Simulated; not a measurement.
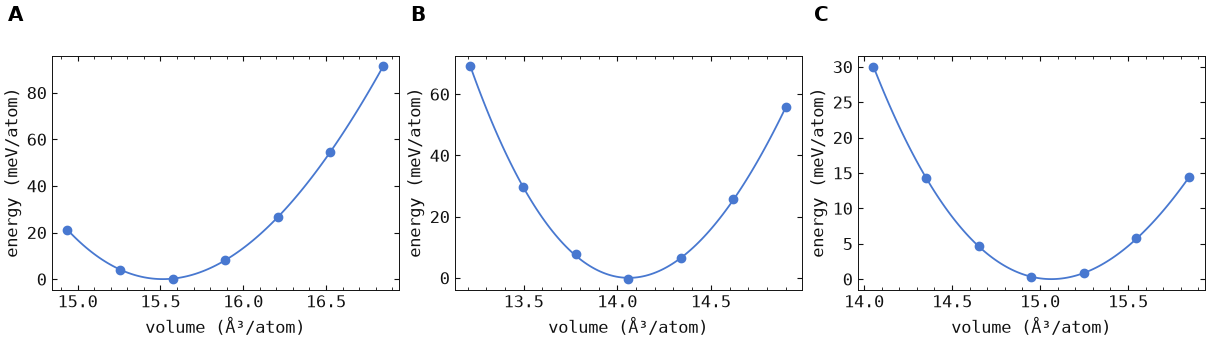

Each panel shows the energy against volume for one of these solids: Ir, Fm-3m (No. 225); Mo, Im-3m (No. 229); Si, I4_1/amd (No. 141).

Computed with an electronic-structure code: plane-wave DFT, no spin polarisation; energies at scaled volumes of the given cell, shape and fractions fixed, counted from the fit's minimum, third-order Birch-Murnaghan fit. Level: PBE0.

Match the panels to the solids.

A is Mo (energy from 0.20 meV/atom to 91.29 meV/atom, V0 15.52 Å³/atom, B0 296 GPa); B is Ir (energy from −0.41 meV/atom to 69.06 meV/atom, V0 14.06 Å³/atom, B0 392 GPa); C is Si (energy from 0.32 meV/atom to 30.02 meV/atom, V0 15.06 Å³/atom, B0 125 GPa).

For Ir, limits of the calculation: coarse k mesh.

For Mo, limits of the calculation: coarse k mesh.

For Si, limits of the calculation: the atomic fractions, and in a volume scan the shape, are frozen while scaling, which makes layered, chain and framework solids too stiff.

Time and hardware: 3 timed runs behind this (PBE0 equation of state) took 2.3 to 5.3 min of wall time each, on 2 threads of AMD EPYC 7R13 (Zen 3). The hosts were shared with other jobs. The program was a development build.
